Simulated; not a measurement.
**Single-point calculation, with input and output: NaCuO$_{2}$ (part 1 of 2)**

- system: NaCuO$_{2}$ (8 atoms in the cell)
- method: DFT LDA+U+J, scalar-relativistic, plane waves, PAW, U = 7 eV, J = 0.5 eV on Cu atom 2 d; U = 7 eV, J = 0.5 eV on Cu atom 6 d, spin-polarised

The structure derives from an entry of the Crystallography Open Database. It belongs to a series of runs on one base structure; here: natural orbitals of the symmetric run, filled by rank. Figures and captions count atoms from 1; the log counts them from 0 in places.

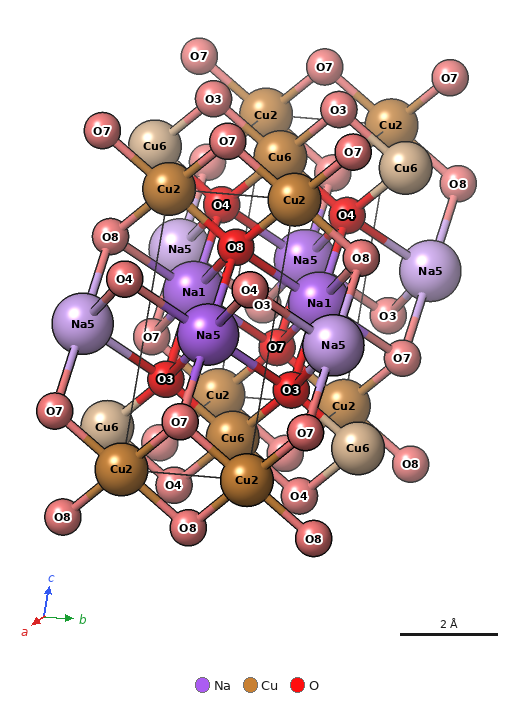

Fig. 1: The structure (ball-and-stick view of the cell of the calculation, set on other vectors, seen slightly off an axis; neighbours outside the cell are drawn fainter; atoms are numbered from 1 in the order of the input).

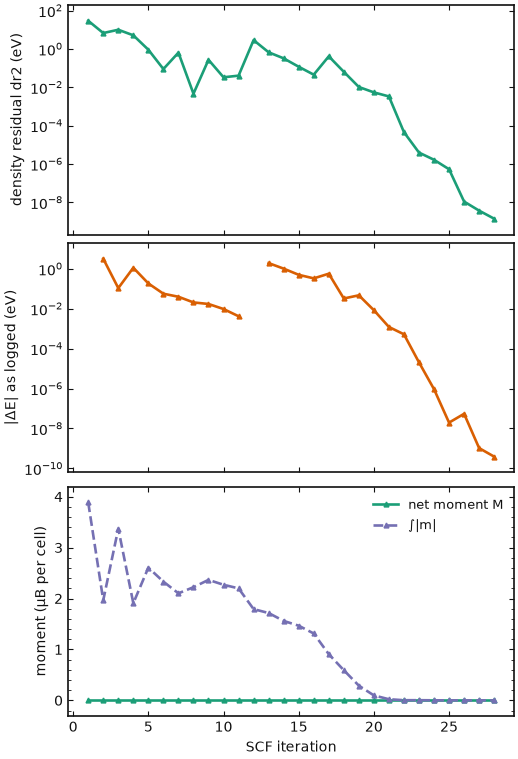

Fig. 2: Convergence of the self-consistent field: density residual dr2, size of the energy change and magnetic moment against the SCF iteration. The residual falls unevenly and jumps up by a factor of two or more 4 times on the way down. The net moment stays at 0.0 μB per cell, and ∫|m| falls to zero.

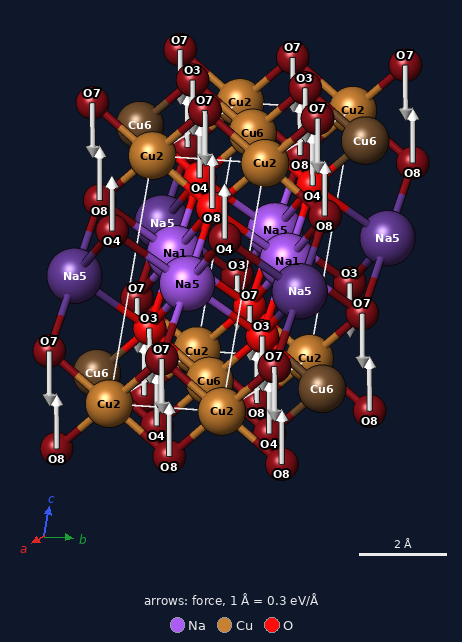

Fig. 3: Forces on the atoms as white arrows (ball-and-stick view of the cell of the calculation, set on other vectors, seen slightly off an axis; neighbours outside the cell are drawn fainter; atoms are numbered from 1 in the order of the input). The largest act on all 4 O atoms (0.40 eV/Å). The geometry is not a stationary point of this energy.

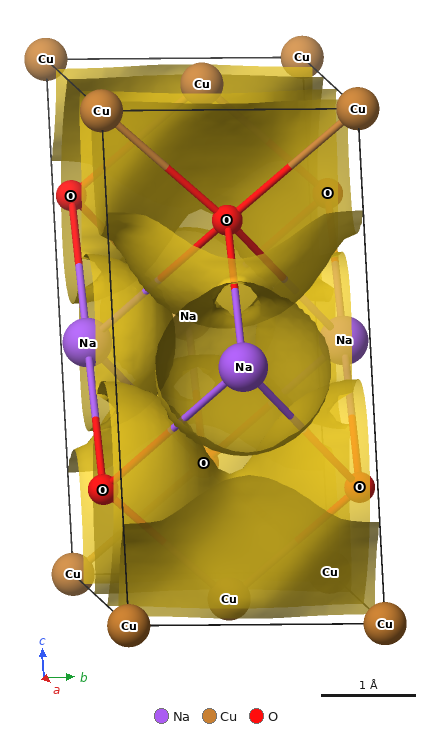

Fig. 4: Isosurface of the valence electron density at 0.15 e/Å³ (yellow), seen at an oblique angle. Sticks mark near contacts. The outline is the cell set on symmetry axes. At this value the density is joined into sheets; it holds about 95 % of the electrons treated as valence (semicore included). It is pinched off along the Na–O (2.39 Å) contacts. On the grid the lowest density along these lines, outside the cores, is 0.86 e/Å³ (Cu–O, 1.85 Å), 0.17 e/Å³ (Na–O, 2.31 Å) and 0.13 e/Å³ (Na–O, 2.39 Å). The fields are those of the smooth PAW valence density.

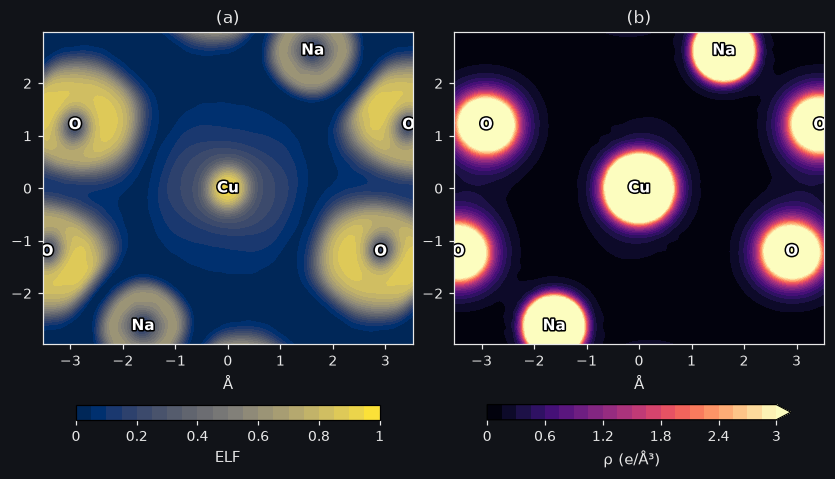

Fig. 5: (a) ELF; (b) valence pseudo-density on the (010) plane of the conventional cell. Atoms in the plane: Na, Cu and O. Away from the nuclei the density in this plane falls to 0.009 e/Å³ at its lowest. The strong features right at Na and Cu lie inside the PAW spheres (semicore, d or f shells) and say nothing about bonding.

The input and output of the run follow.

## Input file
```yaml
crystal:
  lattice:
    - [6.3540532, 0.0, 0.0]
    - [6.3540532, 2.74799904, 0.0]
    - [-3.12159377, 0.0, 5.24582532]
  atoms:
    - { symbol: Na, position: [0.5, 0.0, 0.5] }
    - { symbol: Cu, position: [0.0, 0.0, 0.0], spin: 2.0 }
    - { symbol: O, position: [0.655, 0.0, 0.23] }
    - { symbol: O, position: [0.345, 0.0, 0.77] }
    - { symbol: Na, position: [0.5, 0.5, 0.5] }
    - { symbol: Cu, position: [0.0, 0.5, 0.0], spin: -2.0 }
    - { symbol: O, position: [0.655, 0.5, 0.23] }
    - { symbol: O, position: [0.345, 0.5, 0.77] }
basis:
  ecutwfc: 420
  ecutrho_ratio: 4
kpoints:
  mp_grid: { grid: [8, 8, 4] }
hamiltonian:
  xc: lda
  hubbard:
    sites:
      - { site: 1, l: d, u: 7.0, j: 0.5, starting_ns: [{ spin: up, occupation_matrix: s1up }, { spin: down, occupation_matrix: s1down }] }
      - { site: 5, l: d, u: 7.0, j: 0.5, starting_ns: [{ spin: up, occupation_matrix: s5up }, { spin: down, occupation_matrix: s5down }] }
    occupation_matrices:
      s1up:
        matrix:
          - [0.97, 0.0, 0.0, 0.0, 0.0]
          - [0.0, 0.97, 0.0, 0.0, 0.0]
          - [0.0, 0.0, 0.97, 0.0, 0.0]
          - [0.0, 0.0, 0.0, 0.97, 0.0]
          - [0.0, 0.0, 0.0, 0.0, 0.97]
      s1down:
        matrix:
          - [0.87021, 0.10349, 0.0, 0.27228, 0.0]
          - [0.10349, 0.86268, 0.0, -0.28236, 0.0]
          - [0.0, 0.0, 0.06594, 0.0, 0.20379]
          - [0.27228, -0.28236, 0.0, 0.22712, 0.0]
          - [0.0, 0.0, 0.20379, 0.0, 0.92406]
      s5up:
        matrix:
          - [0.87021, 0.10349, 0.0, 0.27228, 0.0]
          - [0.10349, 0.86268, 0.0, -0.28236, 0.0]
          - [0.0, 0.0, 0.06594, 0.0, 0.20379]
          - [0.27228, -0.28236, 0.0, 0.22712, 0.0]
          - [0.0, 0.0, 0.20379, 0.0, 0.92406]
      s5down:
        matrix:
          - [0.97, 0.0, 0.0, 0.0, 0.0]
          - [0.0, 0.97, 0.0, 0.0, 0.0]
          - [0.0, 0.0, 0.97, 0.0, 0.0]
          - [0.0, 0.0, 0.0, 0.97, 0.0]
          - [0.0, 0.0, 0.0, 0.0, 0.97]
    ns_hold: { iters: 10 }
scf:
  occupations: { method: gaussian, width: 0.05 }
  lower_state_search: "off"
  max_iter: 150
output:
  forces: true
  stress: true
  eigenvalues: true
  populations: true
  hubbard: { sites: [{ site: 1, l: d }, { site: 5, l: d }] }
  write_density: true
  write_potential: true
  elf: true
  volumetric_format: npy
magnetization:
  spin_polarized: true
```

Launched with:
```bash
dft run input.yaml --threads 4 --pin off --max-ram 6144MiB --backend cpu --events-out ev --progress --plain --runs-dir out
```

## Log
```
Na: projections on atomic orbitals take those of the free atom [He] 2s2 2p6 3s1, of charge +0.00 (hamiltonian.pseudopotentials.projection_atoms); the dataset's partial waves leave at most 1.8e-8 of an orbital's norm unspanned inside its sphere
Cu: projections on atomic orbitals take those of the free atom [Ne] 3s2 3p6 3d10 4s1, of charge +0.00 (hamiltonian.pseudopotentials.projection_atoms); the dataset's partial waves leave at most 2.0e-6 of an orbital's norm unspanned inside its sphere
O: projections on atomic orbitals take those of the free atom [He] 2s2 2p4, of charge +0.00 (hamiltonian.pseudopotentials.projection_atoms); the dataset's partial waves leave at most 1.9e-8 of an orbital's norm unspanned inside its sphere
Engine: dft, aarch64-unknown-linux-gnu
Pseudopotentials: kind: paw
Pseudopotential: Na, paw, valence charge 9, recommended cutoff 420 eV (normal), Na.paw
Pseudopotential: Cu, paw, valence charge 19, recommended cutoff 420 eV (normal), Cu.paw
Pseudopotential: O, paw, valence charge 6, recommended cutoff 420 eV (normal), O.paw
Functional definition: SPW92
  exchange = slater_x
  correlation = pw_c
Crystal: 8 atoms, lattice volume = 91.597 Å³
Basis set: ecut = 420 eV, 1801 PW (Γ)
Bands: 51, of which v1, the nominal top of the filled ones, is band 40 counted from 1 (39 counted from 0)
Symmetry: 4 space group operations
Space group: P2/m (ITA 10), of the structure as read, at distance tolerance 4.5e-5 Å
Magnetic group: BNS 10.49 (UNI 56), of the structure as read, at distance tolerance 4.5e-5 Å
k-points: 90 of 256
Non-local potential: Na, projectors of the file, l = 0: 3, l = 1: 2, l = 2: 1
Non-local potential: Cu, projectors of the file, l = 0: 3, l = 1: 2, l = 2: 3, l = 3: 1
Non-local potential: O, projectors of the file, l = 0: 2, l = 1: 2, l = 2: 1
PAW form: soft (Blöchl's): semilocal exchange-correlation on the pseudo side does not see the compensation charge
PAW frozen core: Na, regenerated for the run's functional, and the local potential with it (the file was generated under x = pbe(κ = 0.804, μ = 0.2195149727645171), c = pbe(β = 0.06672455060314922))
PAW frozen core: Cu, regenerated for the run's functional, and the local potential with it (the file was generated under x = pbe(κ = 0.804, μ = 0.2195149727645171), c = pbe(β = 0.06672455060314922))
PAW frozen core: O, regenerated for the run's functional, and the local potential with it (the file was generated under x = pbe(κ = 0.804, μ = 0.2195149727645171), c = pbe(β = 0.06672455060314922))
PAW one-centre angular grid: Na, 110 points (default); XC on 64 Gauss nodes
PAW one-centre angular grid: Cu, 590 points (default); XC on 64 Gauss nodes
PAW one-centre angular grid: O, 110 points (default); XC on 64 Gauss nodes
Initial density: superposition of atomic densities (chi_scale 0.1, normalization cell, long waves kept (reshape's long-wave potential 0.04 eV rms))
Starting moments: Σ|m| = 4 μB on 2 of 8 sites
Starting magnetic order: antiferromagnet; a translation exchanges its spin sublattices: spin-degenerate at every k-point
Initial wavefunctions: pseudopotential atomic-orbital guess
Functional: x = slater, c = lda
```

The run behind this (8 atoms in its input) needed 41 s on 4 threads of Arm Neoverse N1, with a peak memory of 1 GiB. The host was shared, and the program was a development build.
